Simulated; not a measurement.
**A series of single points on AlGaP2**

System: AlGaP2 (P-4m2, 4 atoms in the cell).
Method: DFT PBEsol, scalar-relativistic, plane waves, PAW, PAW set soft_1, no spin polarisation.

The 7 runs differ only in the geometry, by a shift of atoms along one path in a fixed cell. The shift s is measured from run 4: P4 moves along the Cartesian direction (0.00, 0.00, 1.00), and P3 with it in fixed proportion. The structure derives from a Materials Project entry.

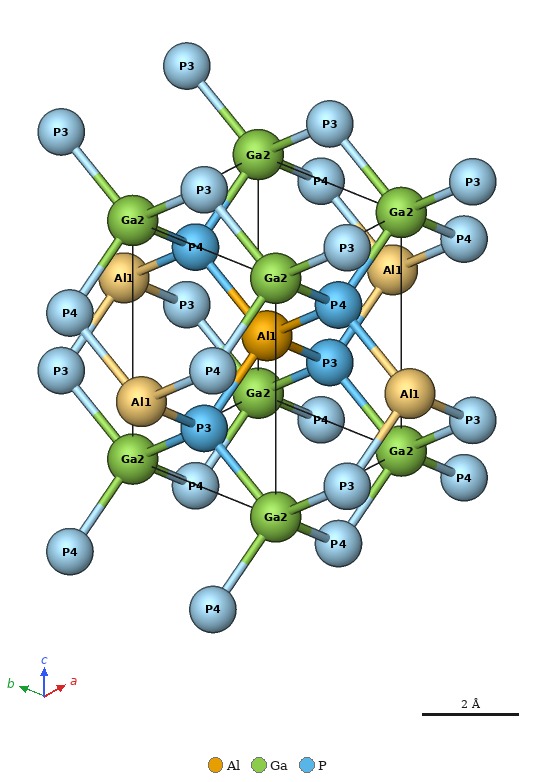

Figure 1. The structure of run 4 (ball-and-stick view of the cell of the calculation, seen at an oblique angle; neighbours outside the cell are drawn fainter; atoms are numbered from 1 in the order of the input).

## Input of run 4
```yaml
crystal:
  lattice:
    - [3.9757053653, 0.0, 0.0]
    - [0.0, 3.9757053653, 0.0]
    - [0.0, 0.0, 5.6170245716]
  atoms:
    - { symbol: Al, position: [0.5, 0.5, 0.5] }
    - { symbol: Ga, position: [0.0, 0.0, 0.0] }
    - { symbol: P, position: [0.0, 0.5, 0.2497167089] }
    - { symbol: P, position: [0.5, 0.0, 0.7502832911] }
basis:
  ecutwfc: 420
kpoints:
  mp_grid: { grid: [8, 8, 6] }
hamiltonian:
  xc: pbesol
  pseudopotentials: { kind: paw, paw: { folder: soft_1 } }
scf:
  occupations: { method: gaussian, width: 0.05 }
output:
  forces: true
  stress: true
  eigenvalues: true
```

Command:
```bash
dft run input.yaml --threads 1 --pin off --max-ram 2048MiB --backend cpu --events-out ev --progress --plain --runs-dir out
```

Run 3 differs from it as follows:
```diff
-    - { symbol: P, position: [0.0, 0.5, 0.2497167089] }
-    - { symbol: P, position: [0.5, 0.0, 0.7502832911] }
+    - { symbol: P, position: [0.0, 0.5, 0.2649943796] }
+    - { symbol: P, position: [0.5, 0.0, 0.7350056204] }
```

## Results, with one run withheld

```csv
run,shift s of P4 (Å),"free energy per atom, from the lowest run given (meV)",pressure (GPa),gap on the mesh (eV),force along the path (eV/Å)
1,−0.2575,179.35,−3.62,0.35,5.439
2,−0.1717,80.47,−5.02,0.81,3.746
3,−0.0858,?,?,?,?
4,0.0000,0.00,−6.32,1.40,−0.065
5,0.0858,22.82,−6.17,1.44,−2.066
6,0.1717,88.66,−5.49,1.33,−4.058
7,0.2575,196.45,−4.28,1.16,−5.974
```

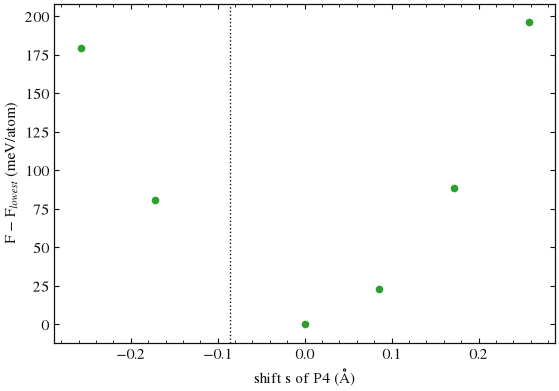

Figure 2. Free energy per atom of the runs given; the dotted line marks run 3.

Fit the runs given and predict run 3.

A cubic polynomial in the coordinate, fitted to the 6 runs given, misses them by at most 0.63 meV per atom. With x = s − 0.0143, it reads F = 1.3731 + 96.972 x + 2840.4 x² + 261.61 x³ (meV per atom). At run 3 it gives 19.86 meV per atom, and the run itself gives 19.71. The slope of the fit gives a force −dF/ds of 1.855 eV/Å along the path (summed over the atoms that move), and the printed forces give 1.890 eV/Å. The fit has its minimum at s = −0.0028 Å. The gap on the mesh lies between 0.35 eV (run 1) and 1.44 eV (run 5); run 3 has 1.25 eV. These are gaps of this functional on this mesh, which can miss the band edges; they aren't the measured gap.

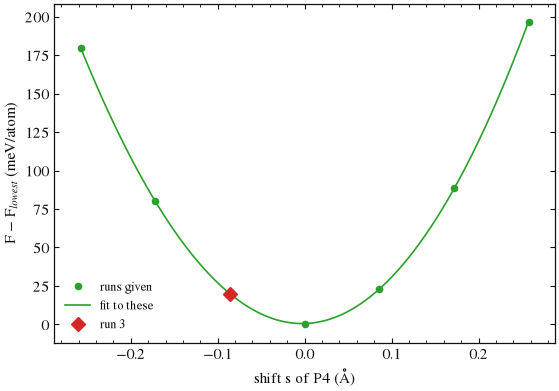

Figure 3. The fit and the withheld run.

## Output, shortened to warnings, some set-up lines, iterations and results (run 3)
```
Warning: [file] the record states the generating functional pbe (its physics header spells it `PBE`), which answers neither for hamiltonian.xc's functional nor for the pbesol family's — results may be inconsistent (PPs are generated against a specific XC)
Warning: [file] the record states the generating functional pbe (its physics header spells it `PBE`), which answers neither for hamiltonian.xc's functional nor for the pbesol family's — results may be inconsistent (PPs are generated against a specific XC)
Warning: [file] the record states the generating functional pbe (its physics header spells it `PBE`), which answers neither for hamiltonian.xc's functional nor for the pbesol family's — results may be inconsistent (PPs are generated against a specific XC)
Basis set: ecut = 420 eV, 1739 PW (Γ), exchange–correlation on 54×54×80 points (8 copies of the dense FFT grid, shifted against one another)
Symmetry: 8 space group operations
k-points: 60 of 384 (time reversal used)
Initial density: superposition of atomic densities (chi_scale 0.1, normalization cell, long waves kept (reshape's long-wave potential 0.01 eV rms))
[...]
SCF iter   1: F=—  HF=-5749.956560 eV  |F-HF|=—  |Δ(HF+E_count)|=         —  Δρ=4.25e-2  dr2=1.47e0  ethr=3.10e-3  ⟨swp⟩=7.2  Hψ=6454  notcnv=0
SCF iter   2: F=—  HF=-5749.589794 eV  |F-HF|=—  |Δ(HF+E_count)|=   3.67e-1  Δρ=1.87e-2  dr2=2.09e-1  ethr=3.10e-3  ⟨swp⟩=2.7  Hψ=2118  notcnv=0
SCF iter   3: F=—  HF=-5749.557381 eV  |F-HF|=—  |Δ(HF+E_count)|=   3.24e-2  Δρ=6.15e-3  dr2=5.67e-2  ethr=8.05e-4  ⟨swp⟩=3.4  Hψ=1949  notcnv=0
SCF iter   4: F=—  HF=-5749.543177 eV  |F-HF|=—  |Δ(HF+E_count)|=   1.42e-2  Δρ=2.18e-3  dr2=9.41e-3  ethr=2.18e-4  ⟨swp⟩=3.0  Hψ=2366  notcnv=0
SCF iter   5: F=—  HF=-5749.540514 eV  |F-HF|=—  |Δ(HF+E_count)|=   2.66e-3  Δρ=4.75e-4  dr2=1.08e-4  ethr=3.62e-5  ⟨swp⟩=2.6  Hψ=1908  notcnv=0
SCF iter   6: F=—  HF=-5749.540507 eV  |F-HF|=—  |Δ(HF+E_count)|=   6.86e-6  Δρ=1.12e-4  dr2=1.14e-5  ethr=4.15e-7  ⟨swp⟩=2.0  Hψ=1804  notcnv=0
SCF iter   7: F=—  HF=-5749.540473 eV  |F-HF|=—  |Δ(HF+E_count)|=   3.37e-5  Δρ=3.16e-5  dr2=5.11e-7  ethr=4.38e-8  ⟨swp⟩=2.0  Hψ=1800  notcnv=0
SCF iter   8: F=-5749.540473 eV  HF=-5749.540473 eV  |F-HF|=1.28e-8  |Δ(HF+E_count)|=   3.55e-7  Δρ=7.17e-6  dr2=4.84e-8  ethr=3.85e-10  ⟨swp⟩=7.7  Hψ=5560  notcnv=0
SCF 1 converged in 8 iterations: F = -5749.540473 eV  dr2 = 4.84e-8
SCF converged after 8 iterations
Free energy (F): -5749.540473 eV
Harris-Foulkes:  -5749.540473 eV  (|F-HF|=1.28e-8)
Internal energy: -5749.540473 eV  (E = F + TS)
E sigma→0 (E₀):  -5749.540473 eV
Fermi energy:    5.641357 eV
--- Per-component energies (eV) ---
  E_band       = -84.470418
  E_kinetic    = 267.161983
  E_local      = -2078.940924  (includes V_loc(G=0)·N_el)
  E_nonlocal   = -17.350610
  E_hartree    = 1187.604115
  E_xc         = -242.104915
  E_vxc        = -204.356434  (∫ρ·V_xc dr)
  E_paw        = -3495.413993  (= ΣΔE_a)
  E_vpaw       = -426.187512  (= ΣTr[D̂ρ^β])
  E_aug_tail   = -0.000212  (compensation charges beyond the density's cutoff)
  E_ewald      = -1371.470229
  E_core_change = 0.974310  (= ΣΔE_core)
  E_smearing   = -0.000000  (= −TS)
  E_closure    = 0.000000  (closes the sum)
  Σ components = -5749.540473   (vs F -5749.540473, Δ=0.00e0)
--- Forces (eV/Å), atoms counted from 1 ---
  atom   1  Al    -0.00000000     0.00000000     0.00000000
  atom   2  Ga    -0.00000000     0.00000000     0.00000000
  atom   3  P      0.00000000     0.00000000    -0.94511067
  atom   4  P      0.00000000     0.00000000     0.94511067
  max |Σ_I F_I| component: 1.11e-16 eV/Å
--- Stress (GPa, compression-positive) ---
       -5.687804       0.000000      -0.000000
        0.000000      -5.687804       0.000000
       -0.000000       0.000000      -6.410225
  P = ⅓ Tr σ = -5.9286 GPa (-59.286 kbar)
```

The program warns: the PAW datasets were made with another functional.

Timing: 7 timed runs behind this (PBEsol single point; inputs of 4 atoms) needed 11 to 13 s of wall time each (median 11 s), on one thread of Arm Neoverse V1. The hosts were shared, and the program was a development build.
